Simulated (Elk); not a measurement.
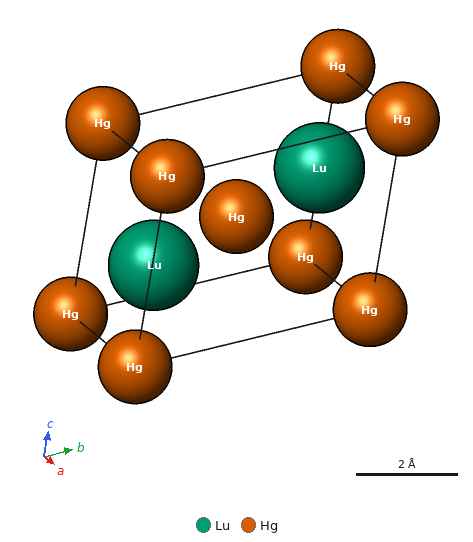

**Figure 1.** The structure (spheres-only view of the cell of the calculation, seen slightly off an axis). An atom can appear more than once, as a periodic image.

Single-point calculation, with input and output: LuHg

LuHg (Pm-3m, 4 atoms in the cell), computed with DFT, PBEsol, all-electron APW+lo, Dirac cores, scalar-relativistic bands, no spin polarisation (Elk 11.2.3 (patched build)).

The structure derives from an entry of the Crystallography Open Database. It belongs to a series of runs on one base structure; here: base; settings varied at random: nrmtscf 1.

**Input (elk.in)**
```
tasks
  0

xctype
  22

rgkmax
  7.0

gmaxvr
  12.0

lmaxapw
  8

lmaxo
  6

lmaxi
  3

nrmtscf
  1

nempty
  5

epspot
  1e-06

epsengy
  1e-05

maxscl
  120

lradstp
  4

swidth
  0.003

sppath
  './'

avec
  0.00000000000 6.81624213153 6.81624213153
  6.81624213153 0.00000000000 6.81624213153
  6.81624213153 6.81624213153 0.00000000000

atoms
  2
  'Lu.in'
  2
  0.250000000000 0.250000000000 0.250000000000   0.000 0.000 0.000
  0.750000000000 0.750000000000 0.750000000000   0.000 0.000 0.000
  'Hg.in'
  2
  0.000000000000 0.000000000000 0.000000000000   0.000 0.000 0.000
  0.500000000000 0.500000000000 0.500000000000   0.000 0.000 0.000

ngridk
  6 6 6
```

Machine: 1 thread of Intel Xeon @ 2.50GHz (Skylake/Cascade Lake), 32 GiB of memory available, shared host.

Run as:
```bash
OMP_NUM_THREADS=1 elk
```

**Standard output**
```
┌─────────────────────────────────┐
│ Elk code version 11.2.3 started │
└─────────────────────────────────┘

Info(readinput): the functional depends on the density's gradient
 twice the muffin-tin radial points are taken where nrmtscf is not given

┌──────────────────┐
│ Current task : 0 │
└──────────────────┘

Info(findsymcrys): atomic basis shift (lattice) :
  0.7500000000      0.7500000000      0.7500000000
See GEOMETRY.OUT for new atomic positions

┌──────────────────┐
│ Elk code stopped │
└──────────────────┘
```

**INFO.OUT (set-up, first and last loops)**
```
┌─────────────────────────┐
│ Elk code version 11.2.3 │
└─────────────────────────┘

All units are atomic (Hartree, Bohr, etc.)

┌─────────────────────────────────────────────────┐
│ Ground-state run starting from atomic densities │
└─────────────────────────────────────────────────┘

Lattice vectors :
   0.000000000       6.816242132       6.816242132
   6.816242132       0.000000000       6.816242132
   6.816242132       6.816242132       0.000000000

Reciprocal lattice vectors :
 -0.4608980422      0.4608980422      0.4608980422
  0.4608980422     -0.4608980422      0.4608980422
  0.4608980422      0.4608980422     -0.4608980422

Unit cell volume      :    633.3809889
Brillouin zone volume :   0.3916287634

Muffin-tin inner radius fraction :   0.1000000000E-01

Nuclei treated as point charges

Species : 1 (Lu)
 parameters loaded from : Lu.in
 name : lutetium
 nuclear charge    :   -71.00000000
 electronic charge :    71.00000000
 atomic mass :    318945.3298
 muffin-tin radius :    2.800000000
 number of radial points in muffin-tin :    697
 inner part over the whole radius :   0.9287218960E-02
 number on inner part of muffin-tin    :    497
 approximate nuclear radius :   0.9954169502E-04
 number of mesh points to nuclear radius :    259
 atomic positions (lattice), magnetic fields (Cartesian) :
  1 :   0.00000000  0.00000000  0.00000000    0.00000000  0.00000000  0.00000000
  2 :   0.50000000  0.50000000  0.50000000    0.00000000  0.00000000  0.00000000

Species : 2 (Hg)
 parameters loaded from : Hg.in
 name : mercury
 nuclear charge    :   -80.00000000
 electronic charge :    80.00000000
 atomic mass :    365653.2015
 muffin-tin radius :    2.800000000
 number of radial points in muffin-tin :    697
 inner part over the whole radius :   0.9129329825E-02
 number on inner part of muffin-tin    :    497
 approximate nuclear radius :   0.1038385165E-03
 number of mesh points to nuclear radius :    263
 atomic positions (lattice), magnetic fields (Cartesian) :
  1 :  -0.25000000 -0.25000000 -0.25000000    0.00000000  0.00000000  0.00000000
  2 :   0.25000000  0.25000000  0.25000000    0.00000000  0.00000000  0.00000000

Total number of atoms per unit cell :    4
Total muffin-tin volume :    367.8092903
 ratio of muffin-tin to unit cell volume :   0.5807078153

Spin treatment :
 spin-unpolarised

Number of Bravais lattice symmetries :   48
Number of crystal symmetries         :   96
Crystal has inversion symmetry
Real symmetric eigensolver will be used

k-point grid :      6     6     6
k-point offset :    0.000000000       0.000000000       0.000000000
k-point set is reduced with full crystal symmetry group
Total number of k-points :       16

Muffin-tin radius times maximum |G+k| :    7.000000000
 using average radius
Maximum |G+k| for APW functions       :    2.500000000
Maximum (1/2)|G+k|²                   :    3.125000000
Maximum |G| for potential and density :    12.00000000
Constant for pseudocharge density :    8
 order of it for each species :   15  15
 order of it for pair densities of each species (exact exchange by exxq0 0: 15) :   10  10
Radial integration step length :    4

G-vector grid sizes :     40    40    40
Number of G-vectors :    18499

Maximum angular momentum used for
 APW functions            :    8
 outer part of muffin-tin :    6
 inner part of muffin-tin :    3

Total nuclear charge    :   -302.0000000
Total core charge       :    216.0000000
Total valence charge    :    86.00000000
Total excess charge     :    0.000000000
Total electronic charge :    302.0000000

Effective Wigner radius, rₛ :   0.7940657980

Number of empty states         :     20
Total number of valence states :     64
Total number of core states    :    216

Third-order local-orbitals added for an l without core states : T
Total number of local-orbitals :    102

Exchange-correlation functional :     22     0     0
 PBEsol, Phys. Rev. Lett. 100, 136406 (2008)
 gradient requirement :    1
 generalised gradient approximation (GGA)

Smearing type :    3
 Fermi-Dirac
Smearing width :   0.3000000000E-02
Effective electronic temperature (K) :    947.3250744

Mixing type :    3
 Broyden mixing, J. Phys. A: Math. Gen. 17, L317 (1984)

Kohn-Sham potential initialised from atomic data

┌──────────────────────────────┐
│ Self-consistent loop started │
└──────────────────────────────┘

┌─────────────────┐
│ Loop number : 1 │
└─────────────────┘

Energies :
 Fermi                       :     0.15323804172970
 sum of occupied eigenvalues :     -42069.577070265
 electron kinetic            :      77838.989138726
 core electron kinetic       :      76458.705264817
 Coulomb                     :     -144974.59276828
 Coulomb potential           :     -118177.72442439
 nuclear-nuclear             :     -6098.8903100772
 electron-nuclear            :     -159704.90078917
 Hartree                     :      20829.198330961
 Madelung                    :     -85885.730556086
 xc potential                :     -1730.8417845971
 exchange                    :     -1310.6547221684
 correlation                 :     -20.540076140003
 electron entropic           :    -0.23587253761406E-02
 total energy                :     -68466.800786590

Charges :
 core                        :    216.0000000
 valence                     :    86.00000000
 interstitial                :    5.626202845
 muffin-tins (core leakage)
  species : 1 (Lu)
   atom 1                    :    69.18119022     ( -0.4384794153E-05)
   atom 2                    :    69.18119022     ( -0.4384794153E-05)
  species : 2 (Hg)
   atom 1                    :    79.00570836     (  0.7165809157E-04)
   atom 2                    :    79.00570836     (  0.7165809157E-04)
 total in muffin-tins        :    296.3737972
 total calculated charge     :    301.9993699
 total charge                :    302.0000000
 error                       :   0.6301426412E-03

┌─────────────────┐
│ Loop number : 2 │
└─────────────────┘

Energies :
 Fermi                       :     0.15418756431894
 sum of occupied eigenvalues :     -42069.770525213
 electron kinetic            :      77838.967525617
 core electron kinetic       :      76458.581405214
 Coulomb                     :     -144975.22875126
 Coulomb potential           :     -118177.16962422
 nuclear-nuclear             :     -6098.8903100772
 electron-nuclear            :     -159706.72197247
 Hartree                     :      20830.383531289
 Madelung                    :     -85886.643939151
 xc potential                :     -1731.5684266101
 exchange                    :     -1310.6860097186
 correlation                 :     -20.540431302647
 electron entropic           :    -0.23529102991750E-02
 total energy                :     -68467.490019575

Charges :
 core                        :    216.0000000
 valence                     :    86.00000000
 interstitial                :    5.618724035
 muffin-tins (core leakage)
  species : 1 (Lu)
   atom 1                    :    69.17971009     ( -0.4385507246E-05)
   atom 2                    :    69.17971009     ( -0.4385507246E-05)
  species : 2 (Hg)
   atom 1                    :    79.01092790     (  0.7146271824E-04)
   atom 2                    :    79.01092790     (  0.7146271824E-04)
 total in muffin-tins        :    296.3812760
 total calculated charge     :    301.9993693
 total charge                :    302.0000000
 error                       :   0.6306637224E-03

RMS change in Kohn-Sham potential (target) :   0.1852970473     (  0.1000000000E-05)
Absolute change in total energy (target)   :   0.6892329849     (  0.1000000000E-04)

[... loops left out ...]

┌──────────────────┐
│ Loop number : 18 │
└──────────────────┘

Energies :
 Fermi                       :     0.26738268388246
 sum of occupied eigenvalues :     -42051.880964023
 electron kinetic            :      77859.360337957
 core electron kinetic       :      76462.394478748
 Coulomb                     :     -144993.45240733
 Coulomb potential           :     -118156.51223961
 nuclear-nuclear             :     -6098.8903100772
 electron-nuclear            :     -159763.84048808
 Hartree                     :      20869.278390824
 Madelung                    :     -85915.196287526
 xc potential                :     -1754.7290623650
 exchange                    :     -1311.6895034023
 correlation                 :     -20.552738581403
 electron entropic           :    -0.23582358859793E-02
 total energy                :     -68466.336669596

Charges :
 core                        :    216.0000000
 valence                     :    86.00000000
 interstitial                :    5.327766221
 muffin-tins (core leakage)
  species : 1 (Lu)
   atom 1                    :    69.16625407     ( -0.4411743028E-05)
   atom 2                    :    69.16625407     ( -0.4411743028E-05)
  species : 2 (Hg)
   atom 1                    :    79.16986282     (  0.6429418826E-04)
   atom 2                    :    79.16986282     (  0.6429418826E-04)
 total in muffin-tins        :    296.6722338
 total calculated charge     :    301.9992713
 total charge                :    302.0000000
 error                       :   0.7287334092E-03

RMS change in Kohn-Sham potential (target) :   0.6657517154E-08 (  0.1000000000E-05)
Absolute change in total energy (target)   :   0.5144960596E-05 (  0.1000000000E-04)

Convergence targets achieved

┌──────────────────┐
│ Loop number : 19 │
└──────────────────┘

Energies :
 Fermi                       :     0.26738267980935
 sum of occupied eigenvalues :     -42051.880965305
 electron kinetic            :      77859.360337119
 core electron kinetic       :      76462.394478092
 Coulomb                     :     -144993.45240727
 Coulomb potential           :     -118156.51223962
 nuclear-nuclear             :     -6098.8903100772
 electron-nuclear            :     -159763.84048804
 Hartree                     :      20869.278390847
 Madelung                    :     -85915.196287465
 xc potential                :     -1754.7290628066
 exchange                    :     -1311.6895034023
 correlation                 :     -20.552738581279
 electron entropic           :    -0.23582358960582E-02
 total energy                :     -68466.336670374

Charges :
 core                        :    216.0000000
 valence                     :    86.00000000
 interstitial                :    5.327766219
 muffin-tins (core leakage)
  species : 1 (Lu)
   atom 1                    :    69.16625407     ( -0.4411742317E-05)
   atom 2                    :    69.16625407     ( -0.4411742317E-05)
  species : 2 (Hg)
   atom 1                    :    79.16986283     (  0.6429419297E-04)
   atom 2                    :    79.16986283     (  0.6429419297E-04)
 total in muffin-tins        :    296.6722338
 total calculated charge     :    301.9992713
 total charge                :    302.0000000
 error                       :   0.7287333250E-03

┌──────────────────────────────┐
│ Self-consistent loop stopped │
└──────────────────────────────┘

Wrote STATE.OUT
```

**File EVALCORE.OUT**
```
Species :    1 (Lu), atom :    1
 n =  1, l =  0, k =  1 :   -2319.980815
 n =  2, l =  0, k =  1 :   -394.3425062
 n =  2, l =  1, k =  1 :   -376.3694925
 n =  2, l =  1, k =  2 :   -335.3209231
 n =  3, l =  0, k =  1 :   -89.03572193
 n =  3, l =  1, k =  1 :   -81.08888864
 n =  3, l =  1, k =  2 :   -72.33419209
 n =  3, l =  2, k =  2 :   -58.84747779
 n =  3, l =  2, k =  3 :   -56.93559948
 n =  4, l =  0, k =  1 :   -17.38007564
 n =  4, l =  1, k =  1 :   -14.14617540
 n =  4, l =  1, k =  2 :   -12.15102004
 n =  4, l =  2, k =  2 :   -6.835666242
 n =  4, l =  2, k =  3 :   -6.471414002

Species :    1 (Lu), atom :    2
 n =  1, l =  0, k =  1 :   -2319.980815
 n =  2, l =  0, k =  1 :   -394.3425062
 n =  2, l =  1, k =  1 :   -376.3694925
 n =  2, l =  1, k =  2 :   -335.3209231
 n =  3, l =  0, k =  1 :   -89.03572193
 n =  3, l =  1, k =  1 :   -81.08888864
 n =  3, l =  1, k =  2 :   -72.33419209
 n =  3, l =  2, k =  2 :   -58.84747779
 n =  3, l =  2, k =  3 :   -56.93559948
 n =  4, l =  0, k =  1 :   -17.38007564
 n =  4, l =  1, k =  1 :   -14.14617540
 n =  4, l =  1, k =  2 :   -12.15102004
 n =  4, l =  2, k =  2 :   -6.835666242
 n =  4, l =  2, k =  3 :   -6.471414002

Species :    2 (Hg), atom :    1
 n =  1, l =  0, k =  1 :   -3050.610914
 n =  2, l =  0, k =  1 :   -539.9618994
 n =  2, l =  1, k =  1 :   -518.0078780
 n =  2, l =  1, k =  2 :   -446.4537687
 n =  3, l =  0, k =  1 :   -127.8580055
 n =  3, l =  1, k =  1 :   -117.9841066
 n =  3, l =  1, k =  2 :   -102.1355067
 n =  3, l =  2, k =  2 :   -85.81075466
 n =  3, l =  2, k =  3 :   -82.41446574
 n =  4, l =  0, k =  1 :   -27.83514179
 n =  4, l =  1, k =  1 :   -23.60587402
 n =  4, l =  1, k =  2 :   -19.77520805
 n =  4, l =  2, k =  2 :   -12.86951385
 n =  4, l =  2, k =  3 :   -12.15537909
 n =  4, l =  3, k =  3 :   -3.264599718
 n =  4, l =  3, k =  4 :   -3.110352598
 n =  5, l =  0, k =  1 :   -3.986938645

Species :    2 (Hg), atom :    2
 n =  1, l =  0, k =  1 :   -3050.610914
 n =  2, l =  0, k =  1 :   -539.9618994
 n =  2, l =  1, k =  1 :   -518.0078780
 n =  2, l =  1, k =  2 :   -446.4537687
 n =  3, l =  0, k =  1 :   -127.8580055
 n =  3, l =  1, k =  1 :   -117.9841066
 n =  3, l =  1, k =  2 :   -102.1355067
 n =  3, l =  2, k =  2 :   -85.81075466
 n =  3, l =  2, k =  3 :   -82.41446574
 n =  4, l =  0, k =  1 :   -27.83514179
 n =  4, l =  1, k =  1 :   -23.60587402
 n =  4, l =  1, k =  2 :   -19.77520805
 n =  4, l =  2, k =  2 :   -12.86951385
 n =  4, l =  2, k =  3 :   -12.15537909
 n =  4, l =  3, k =  3 :   -3.264599718
 n =  4, l =  3, k =  4 :   -3.110352598
 n =  5, l =  0, k =  1 :   -3.986938645
```

**File LINENGY.OUT**
```
Species : 1 (Lu), atom : 1
 APW functions :
  l = 0, energy derivative = 0 :   0.1500000000
  l = 1, energy derivative = 0 :   0.1500000000
  l = 2, energy derivative = 0 :   0.1500000000
  l = 3, energy derivative = 0 :   0.1500000000
  l = 4, energy derivative = 0 :   0.1500000000
  l = 5, energy derivative = 0 :   0.1500000000
  l = 6, energy derivative = 0 :   0.1500000000
  l = 7, energy derivative = 0 :   0.1500000000
  l = 8, energy derivative = 0 :   0.1500000000
 local-orbital functions :
  l.o. = 1, l = 0, energy derivative = 0 :   0.1500000000
  l.o. = 1, l = 0, energy derivative = 1 :   0.1500000000
  l.o. = 2, l = 1, energy derivative = 0 :   0.1500000000
  l.o. = 2, l = 1, energy derivative = 1 :   0.1500000000
  l.o. = 3, l = 2, energy derivative = 0 :   0.1500000000
  l.o. = 3, l = 2, energy derivative = 1 :   0.1500000000
  l.o. = 4, l = 3, energy derivative = 0 :   0.1500000000
  l.o. = 4, l = 3, energy derivative = 1 :   0.1500000000
  l.o. = 5, l = 3, energy derivative = 0 :   0.1500000000
  l.o. = 5, l = 3, energy derivative = 0 :   0.6421701641E-01
  l.o. = 6, l = 0, energy derivative = 0 :   0.1500000000
  l.o. = 6, l = 0, energy derivative = 0 :   -1.821067669
  l.o. = 7, l = 1, energy derivative = 0 :   0.1500000000
  l.o. = 7, l = 1, energy derivative = 0 :  -0.7389238635
  l.o. = 8, l = 3, energy derivative = 0 :   0.1500000000
  l.o. = 8, l = 3, energy derivative = 1 :   0.1500000000
  l.o. = 8, l = 3, energy derivative = 2 :   0.1500000000

Species : 1 (Lu), atom : 2
 APW functions :
  l = 0, energy derivative = 0 :   0.1500000000
  l = 1, energy derivative = 0 :   0.1500000000
  l = 2, energy derivative = 0 :   0.1500000000
  l = 3, energy derivative = 0 :   0.1500000000
  l = 4, energy derivative = 0 :   0.1500000000
  l = 5, energy derivative = 0 :   0.1500000000
  l = 6, energy derivative = 0 :   0.1500000000
  l = 7, energy derivative = 0 :   0.1500000000
  l = 8, energy derivative = 0 :   0.1500000000
 local-orbital functions :
  l.o. = 1, l = 0, energy derivative = 0 :   0.1500000000
  l.o. = 1, l = 0, energy derivative = 1 :   0.1500000000
  l.o. = 2, l = 1, energy derivative = 0 :   0.1500000000
  l.o. = 2, l = 1, energy derivative = 1 :   0.1500000000
  l.o. = 3, l = 2, energy derivative = 0 :   0.1500000000
  l.o. = 3, l = 2, energy derivative = 1 :   0.1500000000
  l.o. = 4, l = 3, energy derivative = 0 :   0.1500000000
  l.o. = 4, l = 3, energy derivative = 1 :   0.1500000000
  l.o. = 5, l = 3, energy derivative = 0 :   0.1500000000
  l.o. = 5, l = 3, energy derivative = 0 :   0.6421701641E-01
  l.o. = 6, l = 0, energy derivative = 0 :   0.1500000000
  l.o. = 6, l = 0, energy derivative = 0 :   -1.821067669
  l.o. = 7, l = 1, energy derivative = 0 :   0.1500000000
  l.o. = 7, l = 1, energy derivative = 0 :  -0.7389238635
  l.o. = 8, l = 3, energy derivative = 0 :   0.1500000000
  l.o. = 8, l = 3, energy derivative = 1 :   0.1500000000
  l.o. = 8, l = 3, energy derivative = 2 :   0.1500000000

Species : 2 (Hg), atom : 1
 APW functions :
  l = 0, energy derivative = 0 :   0.1500000000
  l = 1, energy derivative = 0 :   0.1500000000
  l = 2, energy derivative = 0 :   0.1500000000
  l = 3, energy derivative = 0 :   0.1500000000
  l = 4, energy derivative = 0 :   0.1500000000
  l = 5, energy derivative = 0 :   0.1500000000
  l = 6, energy derivative = 0 :   0.1500000000
  l = 7, energy derivative = 0 :   0.1500000000
  l = 8, energy derivative = 0 :   0.1500000000
 local-orbital functions :
  l.o. = 1, l = 0, energy derivative = 0 :   0.1500000000
  l.o. = 1, l = 0, energy derivative = 1 :   0.1500000000
  l.o. = 2, l = 1, energy derivative = 0 :   0.1500000000
  l.o. = 2, l = 1, energy derivative = 1 :   0.1500000000
  l.o. = 3, l = 2, energy derivative = 0 :   0.1500000000
  l.o. = 3, l = 2, energy derivative = 1 :   0.1500000000
  l.o. = 4, l = 1, energy derivative = 0 :   0.1500000000
  l.o. = 4, l = 1, energy derivative = 0 :   -2.085597884
  l.o. = 5, l = 2, energy derivative = 0 :   0.1500000000
  l.o. = 5, l = 2, energy derivative = 0 :   0.9903188347E-02

Species : 2 (Hg), atom : 2
 APW functions :
  l = 0, energy derivative = 0 :   0.1500000000
  l = 1, energy derivative = 0 :   0.1500000000
  l = 2, energy derivative = 0 :   0.1500000000
  l = 3, energy derivative = 0 :   0.1500000000
  l = 4, energy derivative = 0 :   0.1500000000
  l = 5, energy derivative = 0 :   0.1500000000
  l = 6, energy derivative = 0 :   0.1500000000
  l = 7, energy derivative = 0 :   0.1500000000
  l = 8, energy derivative = 0 :   0.1500000000
 local-orbital functions :
  l.o. = 1, l = 0, energy derivative = 0 :   0.1500000000
  l.o. = 1, l = 0, energy derivative = 1 :   0.1500000000
  l.o. = 2, l = 1, energy derivative = 0 :   0.1500000000
  l.o. = 2, l = 1, energy derivative = 1 :   0.1500000000
  l.o. = 3, l = 2, energy derivative = 0 :   0.1500000000
  l.o. = 3, l = 2, energy derivative = 1 :   0.1500000000
  l.o. = 4, l = 1, energy derivative = 0 :   0.1500000000
  l.o. = 4, l = 1, energy derivative = 0 :   -2.085597884
  l.o. = 5, l = 2, energy derivative = 0 :   0.1500000000
  l.o. = 5, l = 2, energy derivative = 0 :   0.9903188347E-02
```

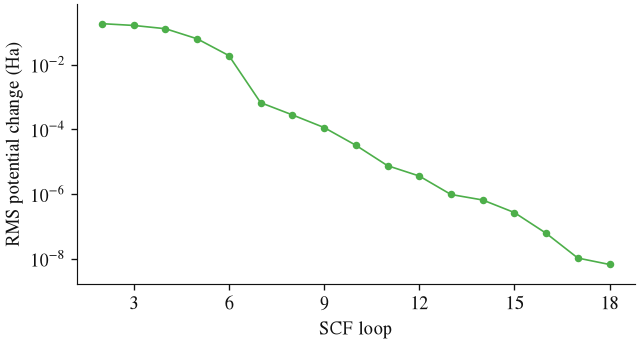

**Figure 2.** Convergence of the self-consistent field: RMS potential change against the SCF loop. The residual falls at every step.

**Key numbers**

| quantity | value |
| --- | --- |
| outcome | converged |
| space group (tolerance 0.01 Å) | Pm-3m (221) |
| total energy | −68466.336670 hartree |
| Fermi energy | 0.267383 hartree |
| wall time | 22 s |
| peak memory | 0.08 GiB |

**Remarks**

Settings noted for this run: base; settings drawn wide: nrmtscf 1. Spin–orbit coupling is left out, which matters for Hg.
